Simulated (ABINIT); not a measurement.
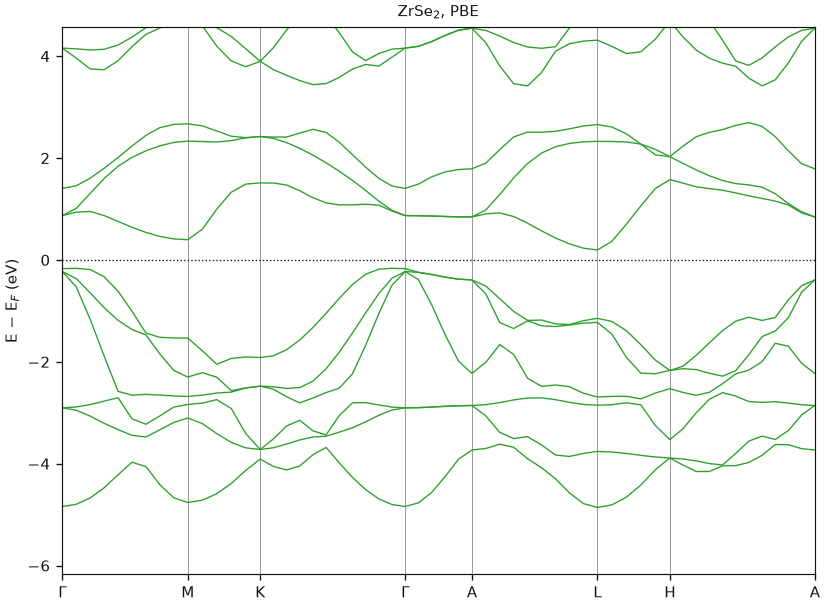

Band structure. Energies are counted from the Fermi level. The path runs straight from each named point to the next.

> Which Bravais lattice do the labels of the path belong to?

A hexagonal (primitive) lattice: the path Γ–M–K–Γ–A–L–H–A runs through the special points of its Brillouin zone.

System: CdI2-type ZrSe₂, space group P-3m1, 3 atoms in the cell; a = 3.798 Å, c = 6.192 Å (hexagonal axes).

Method: PBE, unnamed-code NC PBE, no spin polarisation, no spin-orbit coupling, 6×6×4 k mesh, 1170 eV cutoff, Fermi-Dirac smearing of 0.05 eV (ABINIT 10.8.3 (patched build)).

> What does the band structure say about the gap?

The material is gapped. The gap along this path is 0.36 eV and indirect, from the valence-band top between Γ and M to the conduction-band bottom at L; the smallest direct gap is 1.04 eV, at Γ. At Γ the top valence band lies only 0.01 eV lower.

> How much do the top valence band and the lowest conduction band disperse along the path?

The top valence band spans 2.0 eV and the lowest conduction band 1.4 eV.

> What are the direct gaps at A, Γ and L?

The direct gaps are 1.24 eV at A, 1.04 eV at Γ and 1.34 eV at L.

Spin-orbit coupling is left out, which matters for Se. LDA, GGA and most meta-GGA functionals understate gaps.

Cost: the PBE band structure behind this (3 atoms in its input) took 8.7 min of wall time on one thread of Arm Neoverse V2. Launch command: `abinit run.abi > log 2>&1`. The host was shared with other jobs, which can slow a run.
